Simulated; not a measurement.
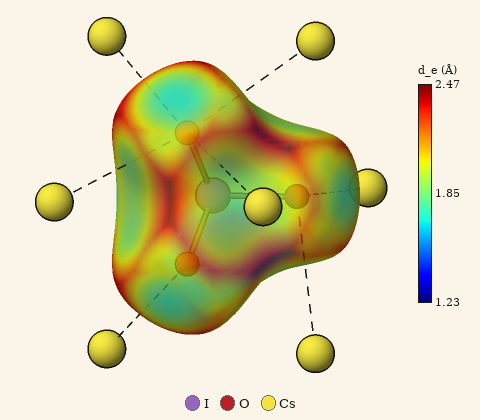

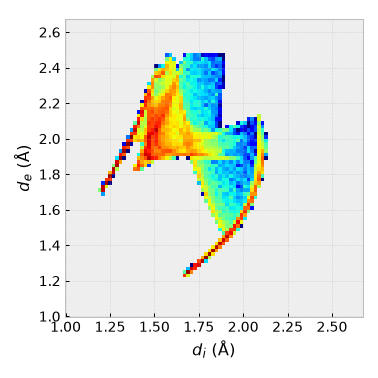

Hirshfeld surface computed for one IO₃ unit (covalently bonded non-metal atoms) in CsIO3 (R3m, No. 160), coloured by d_e. Dashed lines lead to the closest neighbours outside. The second picture is its fingerprint plot, coloured by area on a logarithmic scale (blue little, red much).

The surface is where the fragment's share of the procrystal density (the sum of the densities of spherically averaged neutral Hartree-Fock atoms) equals one half. d_i and d_e are the distances from the surface to the nearest nucleus inside and outside. From Rb on the atoms have core potentials, so only their outer electrons count.

Source of the atomic positions: the end point of a relaxation with the program, DFT, r2SCAN, plane waves, PAW.

```
Cs I O
1.0
     6.62900    0.00000    0.00000
    -3.31450    5.74089    0.00000
     0.00000    0.00000    8.12061
Cs I O
3 3 9
Direct
  0.33333 0.66667 0.97023
  0.00000 0.00000 0.30356
  0.66667 0.33333 0.63690
  0.33333 0.66667 0.45282
  0.00000 0.00000 0.78616
  0.66667 0.33333 0.11949
  0.47324 0.52676 0.34916
  0.47324 0.94649 0.34916
  0.05351 0.52676 0.34916
  0.13991 0.86009 0.68249
  0.13991 0.27982 0.68249
  0.72018 0.86009 0.68249
  0.80658 0.19342 0.01583
  0.80658 0.61315 0.01583
  0.38685 0.19342 0.01583
```

What is the shortest distance from the fragment to an atom outside it?

I–O, 2.90 Å.

How is the surface shared among contacts (nearest atom inside ··· nearest atom outside)?

O···Cs 46 %, O···O 21 %, I···O 18 %, O···I 14 %. The surface faces 13 neighbours with more than 2 % of its area each: 7 Cs + 3 I + 3 O.

Give the size and shape of the surface.

It encloses about 58 Å³, has an area of about 79 Å² and a globularity of 0.92 (1 for a sphere).

Where does the fingerprint reach closest to the origin?

The smallest d_i + d_e is about 2.9 Å, which belongs to the shortest contact, I···O at 2.90 Å; d_e runs from 1.23 to 2.47 Å.
